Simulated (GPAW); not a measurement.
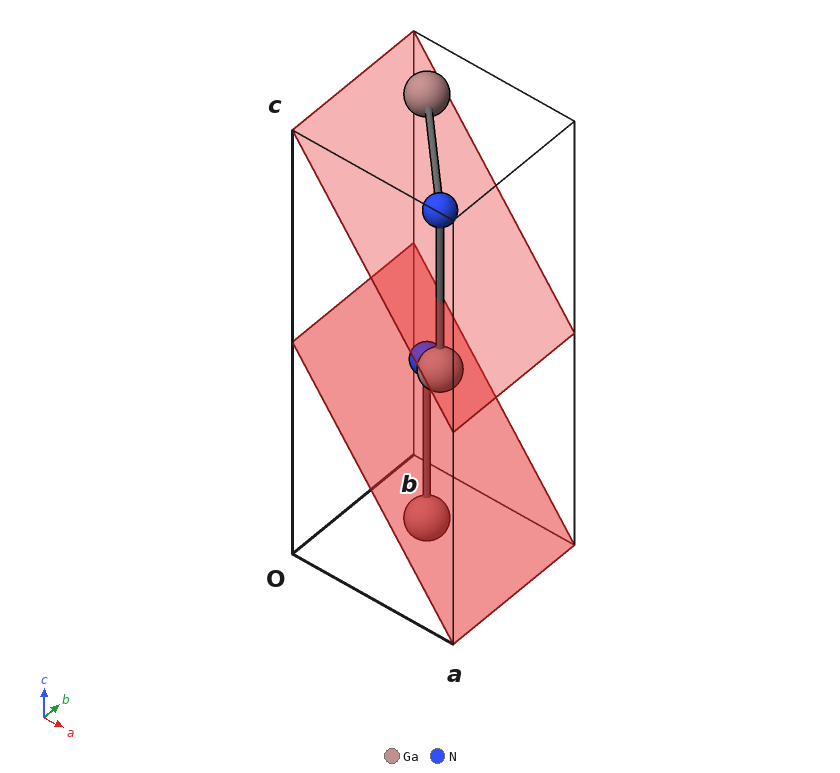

For GaN, an entry of the Crystallography Open Database, as set up for an electronic-structure calculation: every member of one family of equally spaced planes, hx + ky + lz = a whole number, that cuts the unit cell is shaded (one member passes through the origin O, touching the cell only at an edge or corner). Geometry calculated from the standardised cell; symmetry tolerance 0.002 Å.

a = 3.180 Å, b = 3.180 Å, c = 5.166 Å, α = 90.00°, β = 90.00°, γ = 120.00°.

Q: Which (hkl) family is drawn?

A: (1 0 2), in four indices (1 0 −1 2); the opposite sign names the same planes. The member next to the origin meets the axes a at 1, b never, c at 1/2.

Q: What is the spacing?

A: d = 1.884 Å.

Q: Which atoms of the cell lie in these planes (within 0.03 Å)?

A: No atom.

Run time: the PBE single point behind this (4 atoms in its input) took 32 s (wall time) on one thread of Intel Xeon 6975P-C (Granite Rapids). The host was shared, so the time is rough.
